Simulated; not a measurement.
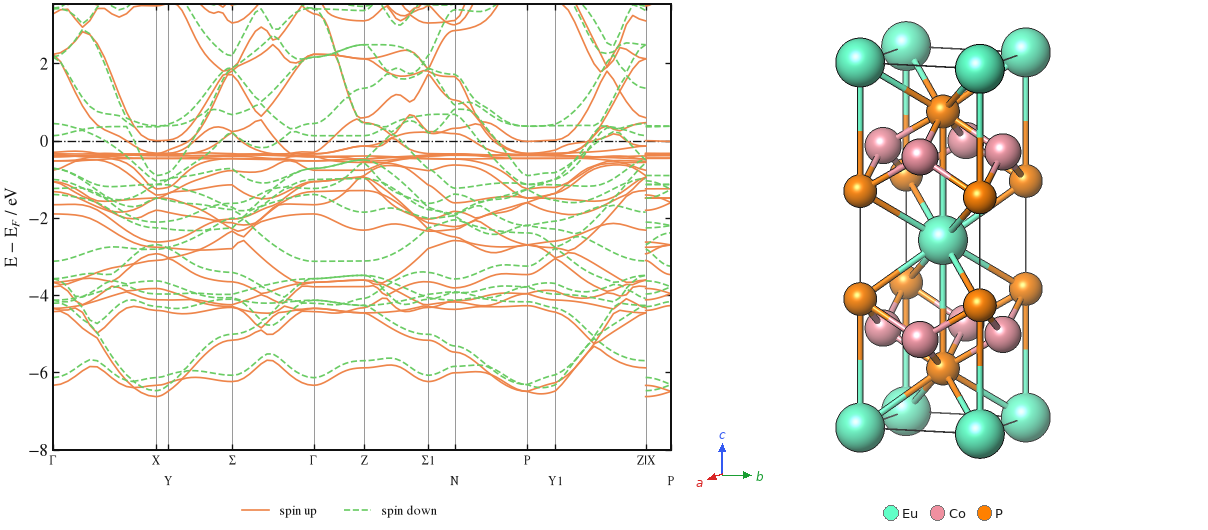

Band structure, beside the structure. Energies are counted from the Fermi level.

System: EuCo$_{2}$P$_{2}$, space group I4/mmm, 5 atoms in the primitive cell.

Space group I4/mmm (No. 139). a = 3.782 Å, b = 3.782 Å, c = 10.870 Å, α = 90.00°, β = 90.00°, γ = 90.00°
| atom | site | symmetry | x | y | z |
| --- | --- | --- | --- | --- | --- |
| Eu | 2a | 4/mmm | 0.0000 | 0.0000 | 0.0000 |
| Co | 4d | -4m2 | 0.5000 | 0.0000 | 0.2500 |
| P | 4e | 4mm | 0.0000 | 0.0000 | 0.3521 |

Method: PBEsol, built-in PAW earlier set, collinear spin, ferromagnetic start, no spin-orbit coupling, 10×10×10 k mesh, 900 eV cutoff, Fermi-Dirac smearing of 0.05 eV.

Metal, semiconductor or insulator?

Answer. A metal: bands cross the Fermi level along this path.

Which levels at N lie nearest to the Fermi level?

Answer. At N the nearest levels lie 0.34 eV below and 0.18 eV above the Fermi level.

Are there flat bands near the Fermi level?

Answer. 4 bands within 1.5 eV of the Fermi level are narrower than 0.3 eV along the path; they lie between −0.5 and −0.3 eV and signal localised states.

The run ends ferromagnetic, with 7.78 μB a cell. Without U or exact exchange the open f shell lies at the Fermi level, which spoils levels, moments and volumes. Spin-orbit coupling is left out, which matters for Eu. The magnetic state is the one that this start led to; another may lie lower. The PAW data sets were made with another functional. The cell is at −4 GPa in this functional. The cell is a database's computed one. Bands are joined in order of energy, so crossings between the computed points show as kinks or gaps. In reduced coordinates of the cell that was run, X is (0, 0, 0.5), Y is (−0.061, 0.061, 0.5), Σ is (−0.28, 0.28, 0.28), Z is (0.5, 0.5, −0.5), Σ1 is (0.28, 0.72, −0.28), N is (0, 0.5, 0), P is (0.25, 0.25, 0.25) and Y1 is (0.5, 0.5, −0.061).

Time and hardware: the PBEsol band structure behind this (5 atoms in its input) needed 3.1 min (wall time) on 2 threads of Arm Neoverse V2, with a peak memory of 2.4 GiB. The command was `dft run input.yaml --threads 2 --pin off --max-ram 5632MiB --backend cpu --events-out ev --progress --plain --runs-dir out`. The host was shared, and the program was a development build.
